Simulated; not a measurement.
Consider AlN.

Input

```
crystal:
  lattice:
    - [4.4031742107, 0.0, 0.0]
    - [0.0, -4.4031742107, 0.0]
    - [0.0, 0.0, -4.4031742107]
  atoms:
    - { symbol: Al, position: [0.0, 0.0, 0.0] }
    - { symbol: Al, position: [0.5, 0.5, 0.0] }
    - { symbol: Al, position: [0.5, 0.0, 0.5] }
    - { symbol: Al, position: [0.0, 0.5, 0.5] }
    - { symbol: "N", position: [0.75, 0.75, 0.75] }
    - { symbol: "N", position: [0.25, 0.25, 0.75] }
    - { symbol: "N", position: [0.25, 0.75, 0.25] }
    - { symbol: "N", position: [0.75, 0.25, 0.25] }
basis:
  ecutwfc: 420
kpoints:
  mp_grid: { grid: [6, 6, 6] }
hamiltonian:
  xc: pbe
scf:
  occupations: { method: gaussian, width: 0.02 }
output:
  forces: true
  stress: true
  eigenvalues: true
  write_density: true
  write_potential: true
  elf: true
  volumetric_format: npy
relax:
  adjacent_minimum: "off"
  f_tol: 0.015
  max_steps: 60
  cell: { stress_tol: 0.15 }
```

Command:

```sh
dft run input.yaml --threads 1 --pin off --max-ram 2560MiB --backend cpu --events-out ev --progress --plain --runs-dir out
```

Below, planes, directions and counts refer to the conventional cell (a = 4.40 Å, b = 4.40 Å, c = 4.40 Å, α = 90.00°, β = 90.00°, γ = 90.00°).

The fields are those of the relaxed geometry.

Space group F-43m; a cell that goes back to a database of computed crystals (as listed there, or changed since), not necessarily the ambient phase.

All numbers below come from an electronic-structure code, DFT PBE, scalar-relativistic, plane waves, PAW.

Question: Predict the valence pseudo-density and electron localisation function between the atoms.

Answer: Al–N (1.91 Å): ρ is about 0.67 e/Å³ halfway; the ELF peaks at about 0.90 between the atoms: a shared but strongly polarised pair.

Question: Metal or insulator at this level of theory?

Answer: It is gapped, with a Kohn–Sham gap of 3.3 eV on the k-point mesh (the band edges may lie off the mesh, which would make the gap smaller).

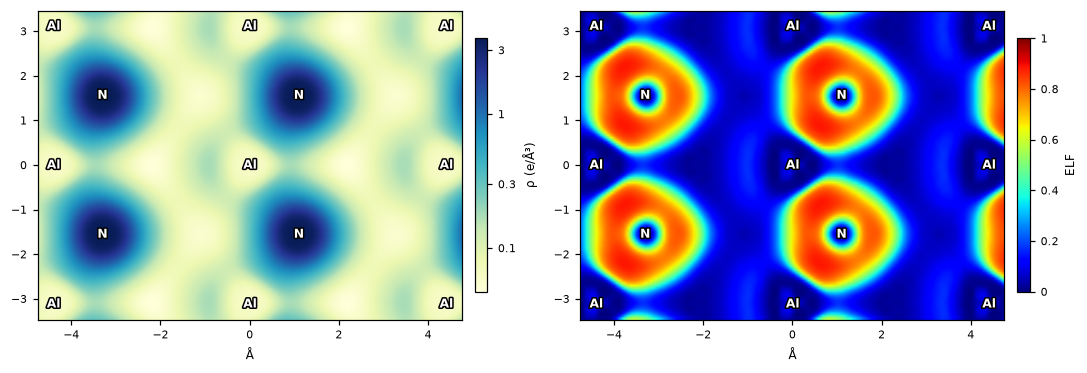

Computed valence pseudo-density and electron localisation function on the (011) plane of the conventional cell, in this order. 

Core electrons are frozen (PAW), and the valence fields are smoothed inside the atomic spheres.

The PBE cell relaxation behind this (8 atoms in its input) took 3.7 s on one thread of Intel Xeon 6975P-C (Granite Rapids), with a peak memory of 0.37 GiB. The host was shared, so the time is rough. The program was a development build.
